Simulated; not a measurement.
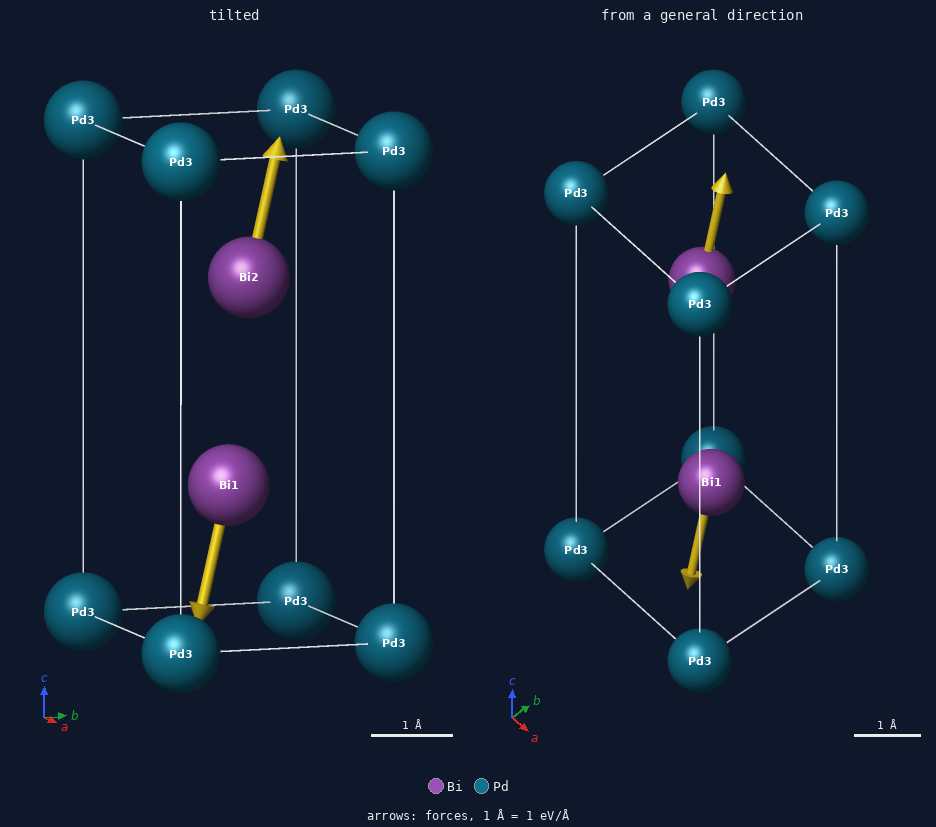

View slightly off an axis and from a general direction, drawn as a spheres-only model. The frame is the cell (the run's own, in a reduced setting); atoms at its boundary are shown with their periodic copies. The arrows are the computed forces on the atoms.

System: Bi₂Pd. All computed values are from DFT PBE, scalar-relativistic, plane waves, PAW. Settings: plane waves up to 420 eV, k-points about 0.15 Å⁻¹ apart, Gaussian smearing of 0.1 eV, no spin polarisation.

Question: Judging by the arrows, is the geometry relaxed?

Answer: No. The atoms still feel forces of up to about 1.3 eV/Å, far above a usual threshold of 0.01 to 0.03 eV/Å.

Question: Which atom is pushed hardest?

Answer: Bi1 and Bi2, about 1.3 eV/Å.

The model was built from a structure listed in the Materials Project, with elements exchanged, so it need not be a known form of the compound. The cell was then strained or its atoms displaced on purpose. It was run through an electronic-structure code as a DFT input.

The PBE single point behind this (3 atoms in its input) took 34 s on one thread (processor not recorded). Command: `dft run input.yaml --threads 1 --pin off --max-ram 1331MiB --backend cpu --events-out ev --progress --plain --runs-dir out`. The program was a development build.
